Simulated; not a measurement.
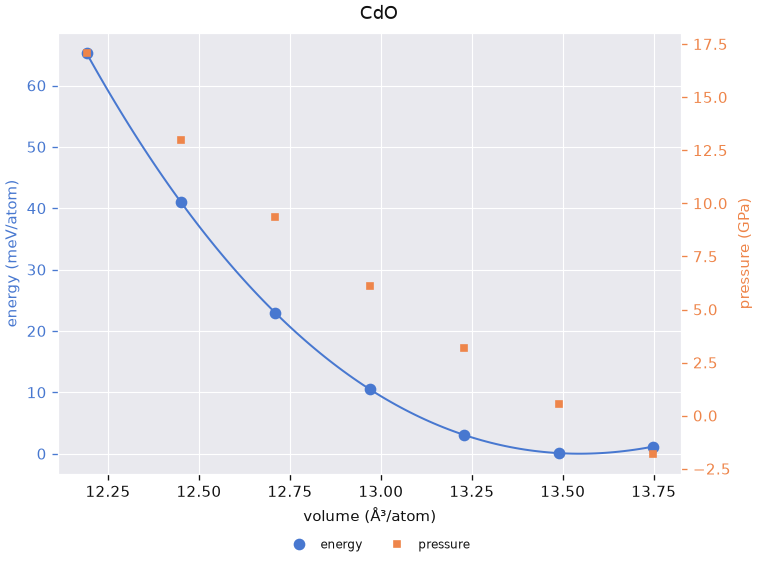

Plotted: energy and pressure against volume for CdO, space group Fm-3m (No. 225).

Cell as given: a = 3.323 Å, b = 3.323 Å, c = 3.323 Å, α = 60.00°, β = 60.00°, γ = 60.00°; 2 atoms.

Calculation: plane-wave DFT, no spin polarisation; energies at scaled volumes of the given cell, shape and fractions fixed, counted from the fit's minimum, third-order Birch-Murnaghan fit. Level: PBE.

- k mesh: 10×10×10
- occupations: Fermi–Dirac
- smearing width: 0.05 eV
- potentials: built-in PAW small core
- wave cutoff: 420 eV
- density cutoff: 1680 eV

The numbers behind the figure:

```json
{"volume (Å³/atom)": "12.19", "energy (meV/atom)": "65.26", "pressure (GPa)": "17.07"}
{"volume (Å³/atom)": "12.45", "energy (meV/atom)": "41.00", "pressure (GPa)": "13.00"}
{"volume (Å³/atom)": "12.71", "energy (meV/atom)": "22.96", "pressure (GPa)": "9.35"}
{"volume (Å³/atom)": "12.97", "energy (meV/atom)": "10.50", "pressure (GPa)": "6.09"}
{"volume (Å³/atom)": "13.23", "energy (meV/atom)": "3.09", "pressure (GPa)": "3.17"}
{"volume (Å³/atom)": "13.49", "energy (meV/atom)": "0.09", "pressure (GPa)": "0.55"}
{"volume (Å³/atom)": "13.75", "energy (meV/atom)": "1.15", "pressure (GPa)": "-1.79"}
```

The PBE equation of state behind this (2 atoms in its input) needed 4.7 s on 2 threads of Intel Xeon Platinum 8559C (Emerald Rapids). The host was shared with other jobs. The program was a development build.
